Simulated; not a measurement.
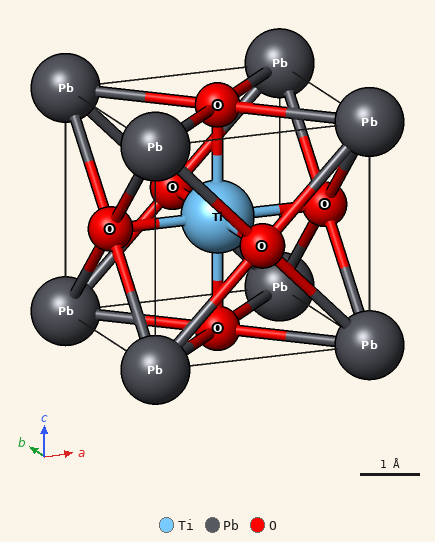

The structure as given in the input (ball-and-stick view of the cell of the calculation, seen slightly off an axis).

# TiPbO3: geometry relaxation (part 1 of 2)

System: TiPbO3 (Pm-3m, 5 atoms in the cell).
Method: DFT PBEsol, scalar-relativistic, plane waves, PAW, no spin polarisation.

The structure derives from an entry of the Crystallography Open Database.

## Input
```yaml
crystal:
  lattice:
    - [3.9674, 0.0, 0.0]
    - [0.0, 3.9674, 0.0]
    - [0.0, 0.0, 3.9674]
  atoms:
    - { symbol: Ti, position: [0.5, 0.5, 0.5] }
    - { symbol: Pb, position: [0.0, 0.0, 0.0] }
    - { symbol: O, position: [0.0, 0.5, 0.5] }
    - { symbol: O, position: [0.5, 0.0, 0.5] }
    - { symbol: O, position: [0.5, 0.5, 0.0] }
basis:
  ecutwfc: 420
kpoints:
  mp_grid: { grid: [8, 8, 8] }
hamiltonian:
  xc: pbesol
scf:
  occupations: { method: gaussian, width: 0.02 }
output:
  forces: true
  stress: true
  eigenvalues: true
  write_density: true
  write_potential: true
  elf: true
  volumetric_format: npy
relax:
  adjacent_minimum: "off"
  f_tol: 0.005
  max_steps: 80
  cell: { stress_tol: 0.05 }
```

Hardware: 1 thread of AMD EPYC (Zen 5), 32 GiB of memory available, shared host.

Launched with:
```bash
dft run input.yaml --threads 1 --pin off --max-ram 2560MiB --backend cpu --events-out ev --progress --plain --runs-dir out
```

## Log
```
Engine: dft, x86_64-unknown-linux-gnu
Pseudopotentials: kind: paw
Pseudopotential: Ti, paw, valence charge 12, recommended cutoff 420 eV (normal), Ti.paw
Pseudopotential: Pb, paw, valence charge 14, recommended cutoff 420 eV (normal), Pb.paw
Pseudopotential: O, paw, valence charge 6, recommended cutoff 420 eV (normal), O.paw
Functional definition: PBEsol
  exchange = pbesol_x
  correlation = pbesol_c
Crystal: 5 atoms, lattice volume = 62.448 Å³
Basis set: ecut = 420 eV, 1213 PW (Γ), exchange–correlation on 54×54×54 points (8 copies of the dense FFT grid, shifted against one another)
Bands: 27, of which v1, the nominal top of the filled ones, is band 22 counted from 1 (21 counted from 0)
Symmetry: 48 space group operations
Space group: Pm-3m (ITA 221), of the structure as read, at distance tolerance 4.0e-5 Å
k-points: 35 of 512
Non-local potential: Ti, projectors of the file, l = 0: 3, l = 1: 2, l = 2: 3, l = 3: 1
Non-local potential: Pb, projectors of the file, l = 0: 2, l = 1: 2, l = 2: 2, l = 3: 2
Non-local potential: O, projectors of the file, l = 0: 2, l = 1: 2, l = 2: 1
PAW form: soft (Blöchl's): semilocal exchange-correlation on the pseudo side does not see the compensation charge
PAW frozen core: Ti, regenerated for the run's functional, and the local potential with it (the file was generated under x = pbe(κ = 0.804, μ = 0.2195149727645171), c = pbe(β = 0.06672455060314922))
PAW frozen core: Pb, regenerated for the run's functional, and the local potential with it (the file was generated under x = pbe(κ = 0.804, μ = 0.2195149727645171), c = pbe(β = 0.06672455060314922))
PAW frozen core: O, regenerated for the run's functional, and the local potential with it (the file was generated under x = pbe(κ = 0.804, μ = 0.2195149727645171), c = pbe(β = 0.06672455060314922))
PAW one-centre angular grid: Ti, 590 points (default); XC on 64 Gauss nodes
PAW one-centre angular grid: Pb, 590 points (default); XC on 64 Gauss nodes
PAW one-centre angular grid: O, 110 points (default); XC on 64 Gauss nodes
Initial density: superposition of atomic densities (neutral atoms: chi_scale 0, normalization atom), corrected by the library's trained network
Initial wavefunctions: pseudopotential atomic-orbital guess
Functional: x = pbesol(κ = 0.804, μ = 0.12345679012345678), c = pbesol(β = 0.046)
SCF iter   1: F=—  HF=-15915.494894 eV  |F-HF|=—  |Δ(HF+E_count)|=         —  Δρ=1.75e-2  dr2=1.69e-1  ethr=1.77e-3  ⟨swp⟩=6.7  Hψ=4498  notcnv=0
preconditioner: auto → Resta (q_TF=auto, 2.574 Å⁻¹)  ε∞=6.3  [insulator: Δε(μ)=1.462 eV  Ē_g=12.295 eV  σ=0.020 eV  W_gap=1.00  n_scr=18 (ndim 8)  ℏωp=28.2 eV  f_vac=0.000  D(μ)=0.00/eV (n_scr^D=0)  ε∞_Penn≈6.3]
SCF iter   2: F=—  HF=-15915.461569 eV  |F-HF|=—  |Δ(HF+E_count)|=   3.33e-2  Δρ=4.65e-3  dr2=1.54e-2  ethr=3.83e-4  ⟨swp⟩=2.3  Hψ=1599  notcnv=0  defer=34
SCF iter   3: F=—  HF=-15915.458974 eV  |F-HF|=—  |Δ(HF+E_count)|=   2.60e-3  Δρ=1.14e-3  dr2=7.29e-4  ethr=3.50e-5  ⟨swp⟩=2.0  Hψ=1357  notcnv=0  defer=35
SCF iter   4: F=—  HF=-15915.458913 eV  |F-HF|=—  |Δ(HF+E_count)|=   6.07e-5  Δρ=1.16e-4  dr2=3.54e-6  ethr=1.66e-6  ⟨swp⟩=2.0  Hψ=1046  notcnv=0  defer=35
SCF iter   5: F=—  HF=-15915.458663 eV  |F-HF|=—  |Δ(HF+E_count)|=   2.51e-4  Δρ=2.62e-5  dr2=2.95e-7  ethr=8.05e-9  ⟨swp⟩=2.3  Hψ=1697  notcnv=0  defer=35
SCF iter   6: F=-15915.458663 eV  HF=-15915.458663 eV  |F-HF|=3.44e-9  |Δ(HF+E_count)|=   1.84e-7  Δρ=3.71e-6  dr2=7.55e-9  ethr=2.27e-10  ⟨swp⟩=12.7  Hψ=6552  notcnv=0
SCF 1 converged in 6 iterations: F = -15915.458663 eV  dr2 = 7.55e-9
  greatest PAW one-centre occupation: 0.999 electrons in one spin orbital (limit 2), on the Ti atom at site 0 (counted from 0), in its partial waves of l = 0
relax step   1: F+E_penalty+E_count = -15915.45866276 eV  Δ(F+E_penalty+E_count) = +0.000e0 eV  max|allowed force component| = 2.425e-28 eV/Å  Δτ_max = 0.0000 Å  P = -6.430 GPa  Ω = 62.448 Å³  (6 SCF iters, dr2 threshold 1.00e-7 eV, accepted)
Crystal: 5 atoms, lattice volume = 60.186 Å³
Basis set: ecut = 420 eV, 1189 PW (Γ), exchange–correlation on 54×54×54 points (8 copies of the dense FFT grid, shifted against one another)
Initial density: handed on by an earlier stage of this run
Initial wavefunctions: those handed on with the density
iter 1 solved again at ethr=2.81e-5 eV; its pass at ethr=3.10e-3 eV (dr2=1.24e-2 eV) is discarded
SCF iter   1: F=—  HF=-15915.516252 eV  |F-HF|=—  |Δ(HF+E_count)|=         —  Δρ=4.85e-3  dr2=1.23e-2  ethr=2.81e-5  ⟨swp⟩=1.9  Hψ=6006  notcnv=0
preconditioner: auto → Resta (q_TF=auto, 2.590 Å⁻¹)  ε∞=6.2  [insulator: Δε(μ)=1.553 eV  Ē_g=12.558 eV  σ=0.020 eV  W_gap=1.00  n_scr=18 (ndim 8)  ℏωp=28.7 eV  f_vac=0.000  D(μ)=0.00/eV (n_scr^D=0)  ε∞_Penn≈6.2]
SCF iter   2: F=—  HF=-15915.513274 eV  |F-HF|=—  |Δ(HF+E_count)|=   2.98e-3  Δρ=1.67e-3  dr2=1.93e-3  ethr=2.81e-5  ⟨swp⟩=2.0  Hψ=1428  notcnv=0
SCF iter   3: F=—  HF=-15915.512859 eV  |F-HF|=—  |Δ(HF+E_count)|=   4.16e-4  Δρ=5.56e-4  dr2=2.36e-4  ethr=4.38e-6  ⟨swp⟩=2.0  Hψ=1315  notcnv=0
SCF iter   4: F=—  HF=-15915.512582 eV  |F-HF|=—  |Δ(HF+E_count)|=   2.77e-4  Δρ=7.94e-5  dr2=3.33e-6  ethr=5.37e-7  ⟨swp⟩=2.7  Hψ=1586  notcnv=0
iter 5 did not close the SCF: its close was put off for the readings that it lacked (scf_convergence_deferred on its scf_iter line)
SCF iter   5: F=-15915.512583 eV  HF=-15915.512583 eV  |F-HF|=1.98e-8  |Δ(HF+E_count)|=   1.01e-6  Δρ=1.47e-5  dr2=1.00e-7  ethr=7.57e-9  ⟨swp⟩=2.0  Hψ=1294  notcnv=0
SCF iter   6: F=-15915.512583 eV  HF=-15915.512583 eV  |F-HF|=1.91e-9  |Δ(HF+E_count)|=   3.84e-8  Δρ=2.87e-6  dr2=3.60e-9  ethr=2.27e-10  ⟨swp⟩=7.2  Hψ=6079  notcnv=0
SCF 2 converged in 6 iterations: F = -15915.512583 eV  dr2 = 3.60e-9
relax step   2: F+E_penalty+E_count = -15915.51258262 eV  Δ(F+E_penalty+E_count) = -5.392e-2 eV  max|allowed force component| = 1.365e-29 eV/Å  Δτ_max = 0.0000 Å  P = +0.275 GPa  Ω = 60.186 Å³  energy of the carried Pulay correction = +8.960e-3 eV  (6 SCF iters, dr2 threshold 5.00e-7 eV, accepted)
Crystal: 5 atoms, lattice volume = 60.276 Å³
iter 1 solved again at ethr=5.44e-8 eV; its pass at ethr=3.10e-3 eV (dr2=2.39e-5 eV) is discarded
SCF iter   1: F=—  HF=-15915.512545 eV  |F-HF|=—  |Δ(HF+E_count)|=         —  Δρ=1.98e-4  dr2=2.13e-5  ethr=5.44e-8  ⟨swp⟩=2.1  Hψ=5689  notcnv=0
preconditioner: auto → Resta (q_TF=auto, 2.589 Å⁻¹)  ε∞=6.2  [insulator: Δε(μ)=1.573 eV  Ē_g=12.572 eV  σ=0.020 eV  W_gap=1.00  n_scr=18 (ndim 8)  ℏωp=28.7 eV  f_vac=0.000  D(μ)=0.00/eV (n_scr^D=0)  ε∞_Penn≈6.2]
SCF iter   2: F=—  HF=-15915.512295 eV  |F-HF|=—  |Δ(HF+E_count)|=   2.51e-4  Δρ=7.24e-5  dr2=3.48e-6  ethr=4.83e-8  ⟨swp⟩=2.1  Hψ=1293  notcnv=0
SCF iter   3: F=—  HF=-15915.512294 eV  |F-HF|=—  |Δ(HF+E_count)|=   8.02e-7  Δρ=2.24e-5  dr2=3.76e-7  ethr=7.91e-9  ⟨swp⟩=2.0  Hψ=1266  notcnv=0
iter 4 did not close the SCF: its close was put off for the readings that it lacked (scf_convergence_deferred on its scf_iter line)
SCF iter   4: F=-15915.512294 eV  HF=-15915.512294 eV  |F-HF|=1.57e-9  |Δ(HF+E_count)|=   5.36e-8  Δρ=3.51e-6  dr2=9.17e-9  ethr=8.55e-10  ⟨swp⟩=2.3  Hψ=1282  notcnv=0
iter 5 did not close the SCF: its close was put off for the readings that it lacked (scf_convergence_deferred on its scf_iter line)
SCF iter   5: F=-15915.512294 eV  HF=-15915.512294 eV  |F-HF|=1.42e-10  |Δ(HF+E_count)|=  5.82e-10  Δρ=1.02e-6  dr2=6.81e-10  ethr=2.08e-11  ⟨swp⟩=2.3  Hψ=1476  notcnv=0
SCF iter   6: F=-15915.512294 eV  HF=-15915.512294 eV  |F-HF|=1.46e-11  |Δ(HF+E_count)|=  2.40e-10  Δρ=2.23e-7  dr2=2.50e-11  ethr=1.55e-12  ⟨swp⟩=5.3  Hψ=4899  notcnv=0
SCF 3 converged in 6 iterations: F = -15915.512294 eV  dr2 = 2.50e-11
relax step   3: F+E_penalty+E_count = -15915.51229376 eV  Δ(F+E_penalty+E_count) = +2.889e-4 eV  max|allowed force component| = 7.526e-30 eV/Å  Δτ_max = 0.0000 Å  P = -0.016 GPa  Ω = 60.276 Å³  energy of the carried Pulay correction = +8.599e-3 eV  (6 SCF iters, dr2 threshold 1.90e-7 eV, accepted)
Initial wavefunctions: pseudopotential atomic-orbital guess (no wavefunctions were taken with the density)
iter 1 solved again at ethr=2.87e-8 eV; its pass at ethr=3.10e-3 eV (dr2=1.26e-5 eV) is discarded
SCF iter   1: F=—  HF=-15915.505713 eV  |F-HF|=—  |Δ(HF+E_count)|=         —  Δρ=2.61e-4  dr2=6.03e-6  ethr=2.87e-8  ⟨swp⟩=3.5  Hψ=6932  notcnv=0
preconditioner: auto → Resta (q_TF=auto, 2.589 Å⁻¹)  ε∞=6.2  [insulator: Δε(μ)=1.572 eV  Ē_g=12.571 eV  σ=0.020 eV  W_gap=1.00  n_scr=18 (ndim 8)  ℏωp=28.7 eV  f_vac=0.000  D(μ)=0.00/eV (n_scr^D=0)  ε∞_Penn≈6.2]
SCF iter   2: F=—  HF=-15915.505476 eV  |F-HF|=—  |Δ(HF+E_count)|=   2.38e-4  Δρ=1.27e-4  dr2=1.18e-6  ethr=1.37e-8  ⟨swp⟩=2.0  Hψ=1701  notcnv=0
SCF iter   3: F=—  HF=-15915.505480 eV  |F-HF|=—  |Δ(HF+E_count)|=   4.12e-6  Δρ=2.22e-5  dr2=5.45e-8  ethr=2.69e-9  ⟨swp⟩=2.0  Hψ=1520  notcnv=0
SCF iter   4: F=—  HF=-15915.505480 eV  |F-HF|=—  |Δ(HF+E_count)|=   6.33e-8  Δρ=1.36e-6  dr2=5.84e-10  ethr=1.24e-10  ⟨swp⟩=2.0  Hψ=1276  notcnv=0
iter 5 did not close the SCF: its close was put off for the readings that it lacked (scf_convergence_deferred on its scf_iter line)
SCF iter   5: F=-15915.505480 eV  HF=-15915.505480 eV  |F-HF|=3.09e-11  |Δ(HF+E_count)|=  4.55e-11  Δρ=2.84e-7  dr2=4.68e-11  ethr=1.33e-12  ⟨swp⟩=2.1  Hψ=1411  notcnv=0
SCF iter   6: F=-15915.505480 eV  HF=-15915.505480 eV  |F-HF|=7.28e-12  |Δ(HF+E_count)|=  5.46e-12  Δρ=3.88e-8  dr2=1.52e-12  ethr=1.00e-12  ⟨swp⟩=5.4  Hψ=4422  notcnv=0
SCF 4 converged in 6 iterations: F = -15915.505480 eV  dr2 = 1.52e-12
relax step   4: F+E_penalty+E_count = -15915.50547988 eV  Δ(F+E_penalty+E_count) = +6.814e-3 eV  max|allowed force component| = 2.381e-30 eV/Å  Δτ_max = 0.0000 Å  P = -0.228 GPa  Ω = 60.276 Å³  stress off target by 2.28e-1 GPa  SCF on the basis re-selected at this cell (its energy is not comparable with the rows above)  (6 SCF iters)
basis re-selected at this cell: Δ(F+E_penalty+E_count) = +6.814e-3 eV, ΔP = -0.212 GPa vs the last step (what re-selecting the basis moved, of the pressure what is left beyond the Pulay correction that the steps carried, after the strain that the cell walked since its last selection, with what the two solves' SCF thresholds leave and, on support functions, any second-order correction that the steps lacked; it is no measure of the basis error at this ecutwfc). This SCF's stress stands 2.28e-1 GPa from its target on what of the cell is left free (relax.cell.stress_tol is 5.00e-2 GPa) and its largest allowed force component is 2.38e-30 eV/Å (relax.f_tol is 5.00e-3 eV/Å): not within both, so this SCF does not close the relaxation
Crystal: 5 atoms, lattice volume = 60.205 Å³
iter 1 solved again at ethr=3.54e-8 eV; its pass at ethr=3.10e-3 eV (dr2=1.56e-5 eV) is discarded
SCF iter   1: F=—  HF=-15915.506051 eV  |F-HF|=—  |Δ(HF+E_count)|=         —  Δρ=1.66e-4  dr2=1.41e-5  ethr=3.54e-8  ⟨swp⟩=2.2  Hψ=5681  notcnv=0
preconditioner: auto → Resta (q_TF=auto, 2.589 Å⁻¹)  ε∞=6.2  [insulator: Δε(μ)=1.570 eV  Ē_g=12.577 eV  σ=0.020 eV  W_gap=1.00  n_scr=18 (ndim 8)  ℏωp=28.7 eV  f_vac=0.000  D(μ)=0.00/eV (n_scr^D=0)  ε∞_Penn≈6.2]
SCF iter   2: F=—  HF=-15915.505809 eV  |F-HF|=—  |Δ(HF+E_count)|=   2.42e-4  Δρ=5.18e-5  dr2=2.04e-6  ethr=3.21e-8  ⟨swp⟩=2.5  Hψ=1525  notcnv=0
SCF iter   3: F=—  HF=-15915.505809 eV  |F-HF|=—  |Δ(HF+E_count)|=   4.21e-7  Δρ=1.91e-5  dr2=2.96e-7  ethr=4.64e-9  ⟨swp⟩=2.1  Hψ=1278  notcnv=0
iter 4 did not close the SCF: its close was put off for the readings that it lacked (scf_convergence_deferred on its scf_iter line)
SCF iter   4: F=-15915.505809 eV  HF=-15915.505809 eV  |F-HF|=1.09e-10  |Δ(HF+E_count)|=   4.77e-8  Δρ=2.98e-6  dr2=4.76e-9  ethr=6.73e-10  ⟨swp⟩=2.5  Hψ=1473  notcnv=0
iter 5 did not close the SCF: its close was put off for the readings that it lacked (scf_convergence_deferred on its scf_iter line)
SCF iter   5: F=-15915.505809 eV  HF=-15915.505809 eV  |F-HF|=6.18e-11  |Δ(HF+E_count)|=   1.16e-9  Δρ=6.92e-7  dr2=2.29e-10  ethr=1.08e-11  ⟨swp⟩=2.0  Hψ=1255  notcnv=0
SCF iter   6: F=-15915.505809 eV  HF=-15915.505809 eV  |F-HF|=1.09e-11  |Δ(HF+E_count)|=  8.00e-11  Δρ=1.73e-7  dr2=1.01e-11  ethr=1.00e-12  ⟨swp⟩=4.9  Hψ=4695  notcnv=0
SCF 5 converged in 6 iterations: F = -15915.505809 eV  dr2 = 1.01e-11
relax step   5: F+E_penalty+E_count = -15915.50580876 eV  Δ(F+E_penalty+E_count) = -3.289e-4 eV  max|allowed force component| = 3.723e-29 eV/Å  Δτ_max = 0.0000 Å  P = -0.002 GPa  Ω = 60.205 Å³  energy of the carried Pulay correction = +2.785e-4 eV  (6 SCF iters, dr2 threshold 1.30e-7 eV, accepted)
iter 1 solved again at ethr=1.23e-8 eV; its pass at ethr=3.10e-3 eV (dr2=5.40e-6 eV) is discarded
SCF iter   1: F=—  HF=-15915.505698 eV  |F-HF|=—  |Δ(HF+E_count)|=         —  Δρ=1.72e-5  dr2=5.78e-8  ethr=1.23e-8  ⟨swp⟩=3.9  Hψ=7137  notcnv=0
preconditioner: auto → Resta (q_TF=auto, 2.589 Å⁻¹)  ε∞=6.2  [insulator: Δε(μ)=1.571 eV  Ē_g=12.578 eV  σ=0.020 eV  W_gap=1.00  n_scr=18 (ndim 8)  ℏωp=28.7 eV  f_vac=0.000  D(μ)=0.00/eV (n_scr^D=0)  ε∞_Penn≈6.2]
SCF iter   2: F=—  HF=-15915.505459 eV  |F-HF|=—  |Δ(HF+E_count)|=   2.40e-4  Δρ=9.58e-6  dr2=1.82e-8  ethr=1.31e-10  ⟨swp⟩=2.9  Hψ=1818  notcnv=0
SCF iter   3: F=—  HF=-15915.505459 eV  |F-HF|=—  |Δ(HF+E_count)|=   2.58e-9  Δρ=5.65e-6  dr2=5.76e-9  ethr=4.15e-11  ⟨swp⟩=1.7  Hψ=975  notcnv=0
SCF iter   4: F=—  HF=-15915.505459 eV  |F-HF|=—  |Δ(HF+E_count)|=   2.39e-9  Δρ=1.06e-6  dr2=3.44e-10  ethr=1.31e-11  ⟨swp⟩=2.3  Hψ=1284  notcnv=0
iter 5 did not close the SCF: its close was put off for the readings that it lacked (scf_convergence_deferred on its scf_iter line)
SCF iter   5: F=-15915.505459 eV  HF=-15915.505459 eV  |F-HF|=1.82e-11  |Δ(HF+E_count)|=  2.91e-11  Δρ=2.66e-7  dr2=3.35e-11  ethr=1.00e-12  ⟨swp⟩=1.9  Hψ=1025  notcnv=0
SCF iter   6: F=-15915.505459 eV  HF=-15915.505459 eV  |F-HF|=3.64e-12  |Δ(HF+E_count)|=  3.64e-12  Δρ=1.18e-7  dr2=4.94e-12  ethr=1.00e-12  ⟨swp⟩=5.1  Hψ=4146  notcnv=0
SCF 6 converged in 6 iterations: F = -15915.505459 eV  dr2 = 4.94e-12
relax step   6: F+E_penalty+E_count = -15915.50545887 eV  Δ(F+E_penalty+E_count) = +3.499e-4 eV  max|allowed force component| = 4.092e-29 eV/Å  Δτ_max = 0.0000 Å  P = -0.006 GPa  Ω = 60.205 Å³  stress off target by 6.08e-3 GPa  SCF on the basis re-selected at this cell (its energy is not comparable with the rows above)  (6 SCF iters)
```
